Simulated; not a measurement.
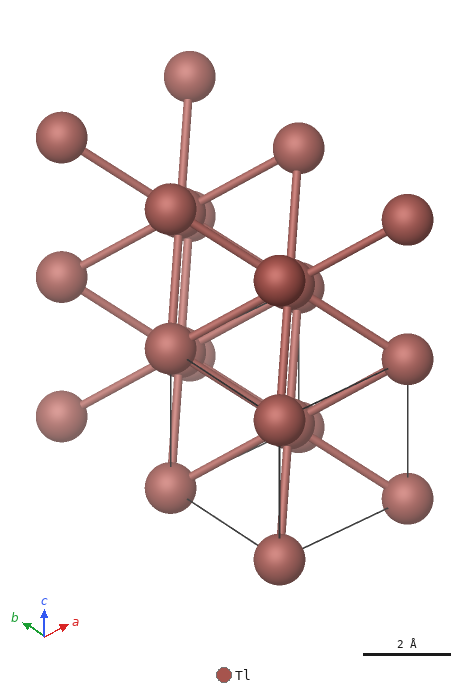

Reference structure: a symmetric starting cell of Tl. Style: ball-and-stick. Shown: the conventional cell (2 times the calculation's cell), repeated 1 × 2 × 2 with one cell outlined, from a free direction. Lengths and directions refer to the drawn axes.

Computed with DFT LDA, scalar-relativistic, plane waves, PAW. Settings: plane-wave cutoff 420 eV; k-point mesh 16 × 16 × 16; occupations gaussian; smearing width 0.1 eV; no spin polarisation.

Change: All lengths are scaled by +3.6 % (volume +11.2 %), the atoms keeping their fractional coordinates. No relaxation follows. The starting cell wasn't computed here and needn't be at equilibrium, so the pressure needn't be due to the change alone.

> Predict the response.

The pressure is −4.7 GPa (not all of it need come from the change, since the unchanged cell can be under pressure at this level too). All forces vanish by symmetry. Some distances before and after: Tl–Tl 3.362 → 3.483 Å. The space group stays Im-3m (No. 229).

The changed structure in the same view:

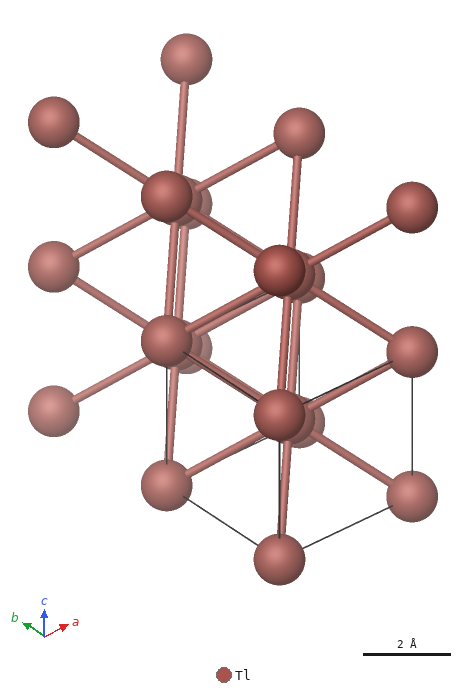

The LDA single point behind this needed 2.8 s of wall time on one thread (processor not recorded). The program was a development build.
